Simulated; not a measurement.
## Band-structure calculation, with input and output: EuZn2Sb2 (part 1 of 2)

System: EuZn2Sb2 (P-3m1, 10 atoms in the cell).
Method: DFT PBE, scalar-relativistic, plane waves, PAW, spin-polarised.

The structure derives from a Materials Project entry. Figures and captions count atoms from 1; the log counts them from 0 in places.

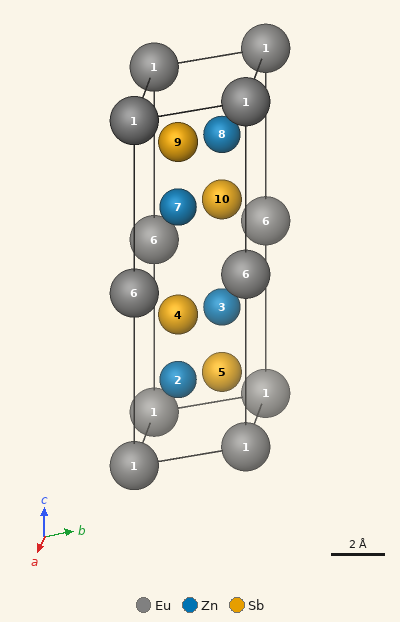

**Figure 1.** The structure (spheres-only view of the cell of the calculation, seen at an oblique angle; atoms are numbered from 1 in the order of the input).

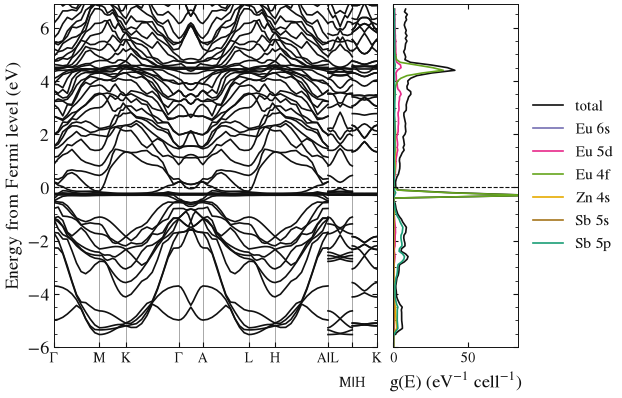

**Figure 2.** Band structure along Γ–M–K–Γ–A–L–H–A|L–M|H–K and density of states (projected on Löwdin-orthogonalised atomic shells), with energies from the Fermi level. Bands cross the Fermi level: a metal at this level of theory.

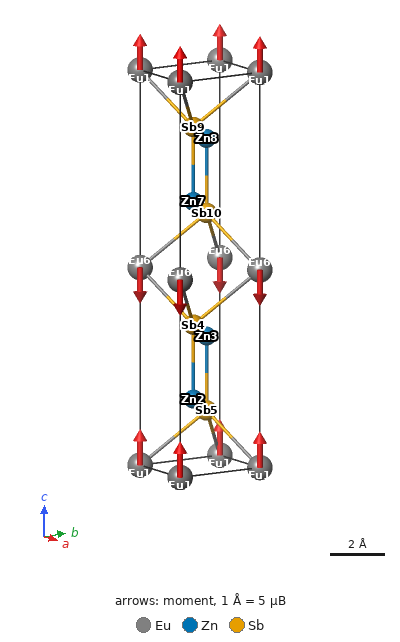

**Figure 3.** Magnetic moments of the sites as red arrows (ball-and-stick view of the cell of the calculation, seen slightly off an axis; atoms are numbered from 1 in the order of the input); small moments hardly show. The run is collinear, so the axis drawn is arbitrary. Site moments: Eu6 (−6.83 μB); Eu1 (6.83 μB). They are counted near the atoms and needn't add up to the moment of the cell.

The input and output of the run follow.

The input:
```yaml
crystal:
  lattice:
    - [4.5621604368, 0.0, 0.0]
    - [-2.2810802184, 3.9509468344, 0.0]
    - [0.0, 0.0, 14.8757764731]
  atoms:
    - { symbol: Eu, position: [0.0, 0.0, 0.0], spin: 7.51 }
    - { symbol: Zn, position: [0.6666666667, 0.3333333333, 0.1797344695] }
    - { symbol: Zn, position: [0.3333333333, 0.6666666667, 0.3202654778] }
    - { symbol: Sb, position: [0.6666666667, 0.3333333333, 0.368058062] }
    - { symbol: Sb, position: [0.3333333333, 0.6666666667, 0.1319418991] }
    - { symbol: Eu, position: [0.0, 0.0, 0.5], spin: -7.51 }
    - { symbol: Zn, position: [0.6666666667, 0.3333333333, 0.6797345222] }
    - { symbol: Zn, position: [0.3333333333, 0.6666666667, 0.8202655305] }
    - { symbol: Sb, position: [0.6666666667, 0.3333333333, 0.8680581009] }
    - { symbol: Sb, position: [0.3333333333, 0.6666666667, 0.631941938] }
basis:
  ecutwfc: 420
  ecutrho_ratio: 4
kpoints:
  mp_grid: { grid: [10, 10, 4] }
  band_path:
    path:
      - [[0.0, 0.0, 0.0], [0.5, 0.0, 0.0], [0.33333333, 0.33333333, 0.0], [0.0, 0.0, 0.0], [0.0, 0.0, 1.0], [0.5, 0.0, 1.0], [0.33333333, 0.33333333, 1.0], [0.0, 0.0, 1.0]]
      - [[0.5, 0.0, 1.0], [0.5, 0.0, 0.0]]
      - [[0.33333333, 0.33333333, 1.0], [0.33333333, 0.33333333, 0.0]]
    npoints: 10
hamiltonian:
  xc: pbe
scf:
  occupations: { method: gaussian, width: 0.05 }
  lower_state_search: "off"
  n_extra_bands: 51
output:
  forces: true
  stress: true
  eigenvalues: true
  populations: true
  hubbard: { sites: [{ species: Eu, l: f }] }
  dos: { projected: true, de: 0.02, nscf_kmesh: { grid: [15, 15, 6] } }
  bader: false
magnetization:
  spin_polarized: true
checkpoint:
  read: start.run
  write: ck
  compress: false
  write_wavefunctions: false
  write_every: 100000
```

Run as:
```bash
dft run input.yaml --threads 4 --pin off --max-ram 10240MiB --backend cpu --events-out ev --progress --plain --runs-dir out
```

Output:
```
Warning: checkpoint.read: spin seed differs: saved 993bc92fa7fa…, current 1e65494589fe…; the loaded state replaces the seed-built initial guess (but the starting_ns of a DFT+U solve that opens without the state's occupation matrices), so the run may converge into the producing seed's basin, or, where the symmetry group that follows from this deck's starting moments and starting_ns does not hold the saved magnetisation, lose that magnetisation at its first build. Where atoms have moved since the state was saved, this difference can also decide whether moments are moved with them. A self-consistent run of this deck without the state starts from its starting moments and, under a DFT+U term, its starting_ns
Eu: projections on atomic orbitals take those of the free atom [Kr 4d10] 4f7 5s2 5p6 5d0 6s2, of charge +0.00 (hamiltonian.pseudopotentials.projection_atoms); the dataset's partial waves leave at most 1.0e-3 of an orbital's norm unspanned inside its sphere
scf.n_extra_bands = 51 over 71 filled bands (N_el = 142.0): the run solves 122 bands
Engine: dft, aarch64-unknown-linux-gnu
Pseudopotentials: kind: paw
Pseudopotential: Eu, paw, valence charge 17, recommended cutoff 420 eV (normal), Eu.paw
Pseudopotential: Zn, paw, valence charge 12, recommended cutoff 420 eV (normal), Zn.paw
Pseudopotential: Sb, paw, valence charge 15, recommended cutoff 420 eV (normal), Sb.paw
Functional definition: PBE
  parameter kappa = 0.804
  parameter beta = 0.06672455060314922
  exchange = pbe_x(kappa = kappa, mu = beta*pi^2/3)
  correlation = pbe_c(beta = beta)
Crystal: 10 atoms, lattice volume = 268.134 Å³
Basis set: ecut = 420 eV, 5239 PW (Γ), exchange–correlation on 64×64×200 points (8 copies of the dense FFT grid, shifted against one another)
Bands: 122, of which v1, the nominal top of the filled ones, is band 71 counted from 1 (70 counted from 0)
Symmetry: 12 space group operations
Space group: P-3m1 (ITA 164), of the structure as read, at distance tolerance 6.4e-5 Å
Magnetic group: BNS 164.90 (UNI 1320), of the structure as read, at distance tolerance 6.4e-5 Å
k-points: 50 of 400
Non-local potential: Eu, projectors of the file, l = 0: 3, l = 1: 2, l = 2: 2, l = 3: 3
Non-local potential: Zn, projectors of the file, l = 0: 2, l = 1: 2, l = 2: 3, l = 3: 1
Non-local potential: Sb, projectors of the file, l = 0: 2, l = 1: 2, l = 2: 2, l = 3: 2
PAW form: soft (Blöchl's): semilocal exchange-correlation on the pseudo side does not see the compensation charge
PAW one-centre angular grid: Eu, 590 points (default); XC on 64 Gauss nodes
PAW one-centre angular grid: Zn, 590 points (default); XC on 64 Gauss nodes
PAW one-centre angular grid: Sb, 590 points (default); XC on 64 Gauss nodes
Initial density: read from a saved state, or passed on in memory by an earlier SCF of this step, an earlier step, the calling program or the single point that the run made first
Stability of the state it starts from, as read at its close in the collinear treatment: not read negative (Ritz values of 1 − χ₀K, real part plus size of imaginary part, from 0.93 to 1.0, by its mixing steps under the symmetry group of the SCF that read it); its run was given moments
Starting moments: Σ|m| = 15.02 μB on 2 of 10 sites; this step starts from the density that it was given
Initial wavefunctions: pseudopotential atomic-orbital guess
Functional: x = pbe(κ = 0.804, μ = 0.2195149727645171), c = pbe(β = 0.06672455060314922)
the translation (0, 0, 0.5) carries every atom to within crystal.symmetry.tolerance of an atom of its element with the starting moment reversed, but both spin channels are solved: the run starts from a saved state that isn't shown to keep it, or this solve from the single point that its walk made first
iter 1 solved again at ethr=2.26e-7 eV; its pass at ethr=3.10e-3 eV (dr2=3.20e-4 eV) is discarded
SCF iter   1: F=—  HF=-56751.914230 eV  |F-HF|=—  |Δ(HF+E_count)|=         —  Δρ=1.92e-7 (↑1.92e-7 ↓1.66e-7)  dr2=3.79e-10  dr2_m=6.45e-12  M=-0.000 μB ∫|m|=14.268 μB  β_m=0.30  ethr=2.26e-7  ⟨swp⟩=11.6  Hψ=104398  notcnv=0  defer=74
eigensolver tolerance schedule: the retry pair's looser diagonalisation over-reported the residual by 844403.20 of it (diagonalisation noise at an unbounded share of the residual, at the tolerance the schedule requests for it); recorded, not acted on — ethr = c·dr2/N_el stays at c = 1.0e-1
preconditioner: auto → Kerker (q_TF=auto, 2.454 Å⁻¹)  [metal: Δε(μ)=0.017 eV  Ē_g=13.211 eV  σ=0.050 eV  W_gap=0.19  n_scr=64 (ndim 8)  ℏωp=22.4 eV  f_vac=0.033  D(μ)=2.66/eV (n_scr^D=6)]
spin=Collinear: Kerker preconditioning applied to the charge; magnetization (m = ρ↑ − ρ↓) channel mixes plain (no charge-response kernel on spin).
SCF iter   2: F=—  HF=-56751.914267 eV  |F-HF|=—  |Δ(HF+E_count)|=   3.62e-5  Δρ=7.89e-8 (↑4.74e-8 ↓7.89e-8)  dr2=3.90e-11  dr2_m=3.13e-12  M=0.000 μB ∫|m|=14.268 μB  β_m=0.27  ethr=1.00e-12  ⟨swp⟩=13.5  Hψ=70399  notcnv=0
SCF iter   3: F=-56751.914267 eV  HF=-56751.914267 eV  |F-HF|=7.28e-12  |Δ(HF+E_count)|=    0.00e0  Δρ=5.84e-8 (↑5.84e-8 ↓3.51e-8)  dr2=2.28e-11  dr2_m=1.57e-12  M=-0.000 μB ∫|m|=14.268 μB  ethr=1.00e-12  ⟨swp⟩=1.0  Hψ=26290  notcnv=0
SCF 1 converged in 3 iterations: F = -56751.914267 eV  dr2 = 2.28e-11
  greatest PAW one-centre occupation: 1.000 electrons in one spin orbital (limit 2), on the Eu atom at site 5 (counted from 0), in its partial waves of l = 0
NSCF: frozen V_eff on 93 k-points
the translation (0, 0, 0.5) carries every atom to within crystal.symmetry.tolerance of an atom of its element with the starting moment reversed, but both spin channels are solved: the SCF whose density it solves on was not solved under it
NSCF: frozen V_eff on 146 k-points
the translation (0, 0, 0.5) carries every atom to within crystal.symmetry.tolerance of an atom of its element with the starting moment reversed, but both spin channels are solved: the SCF whose density it solves on was not solved under it
SCF converged after 3 iterations
Magnetization: -0.0000 μB (71.0000 up, 71.0000 down)
Absolute magnetization: 14.2750 μB (∫|ρ↑−ρ↓|, with the PAW one-centre terms)
Spin contamination: 6.9923 ħ² per cell (⟨S²⟩ above its minimum at these occupations)
Per-site moments (μB) at R_I (Å): [(6.831394328541148, 1.354992525091936), (-0.005233361178093231, 1.1253935535597668), (0.005233395417105389, 1.1253935756267164), (0.012913182120054883, 1.1253935756267164), (-0.012913160620577594, 1.1253935535597668), (-6.8313952565191425, 1.3549926677192379), (0.005233395417105454, 1.1253935756267166), (-0.0052333611780934425, 1.125393553559767), (-0.012913160620577705, 1.125393553559767), (0.012913182120055692, 1.1253935756267166)]
Free energy (F): -56751.914267 eV
Harris-Foulkes:  -56751.914267 eV  (|F-HF|=7.28e-12)
Internal energy: -56751.910941 eV  (E = F + TS)
E sigma→0 (E₀):  -56751.912604 eV
Entropy (-TS):   -0.003326 eV (-0.333 meV/atom)
Fermi energy:    9.686240 eV
--- Per-component energies (eV) ---
  E_band       = -611.972141
  E_kinetic    = 2058.139304
  E_local      = -17740.385344  (includes V_loc(G=0)·N_el)
  E_nonlocal   = 4850.973012
  E_hartree    = 7617.585067
  E_xc         = -1457.883204
  E_vxc        = -999.953346  (∫ρ·V_xc dr)
  E_paw        = -38391.794710  (= ΣΔE_a)
  E_vpaw       = -4015.914689  (= ΣTr[D̂ρ^β])
  E_aug_tail   = -0.001433  (compensation charges beyond the density's cutoff)
  E_ewald      = -13688.543632
  E_smearing   = -0.003326  (= −TS)
  E_closure    = 0.000000  (closes the sum)
  Σ components = -56751.914267   (vs F -56751.914267, Δ=0.00e0)
--- Forces (eV/Å), atoms counted from 1 ---
  atom   1  Eu    -0.00000000    -0.00000000     0.00000000
  atom   2  Zn     0.00000000    -0.00000000    -0.00045177
  atom   3  Zn     0.00000000     0.00000000     0.00045262
  atom   4  Sb     0.00000000    -0.00000000     0.00051579
  atom   5  Sb     0.00000000     0.00000000    -0.00051504
  atom   6  Eu    -0.00000000     0.00000000     0.00000000
  atom   7  Zn     0.00000000    -0.00000000    -0.00045262
  atom   8  Zn    -0.00000000     0.00000000     0.00045177
  atom   9  Sb     0.00000000    -0.00000000     0.00051504
  atom  10  Sb    -0.00000000     0.00000000    -0.00051579
  max |Σ_I F_I| component: 3.70e-17 eV/Å
--- Stress (GPa, compression-positive) ---
       -0.009632       0.000000       0.000000
        0.000000      -0.009632      -0.000000
        0.000000      -0.000000      -0.020869
  P = ⅓ Tr σ = -0.0134 GPa (-0.134 kbar)
--- Band table (eV; the first three rows and the last of 100) ---
```

Time and hardware: the run behind this (10 atoms in its input, 3 SCF iterations) needed 5.1 min (wall time) on 4 threads of Arm Neoverse V1, with a peak memory of 5 GiB. The host was shared, and the program was a development build.
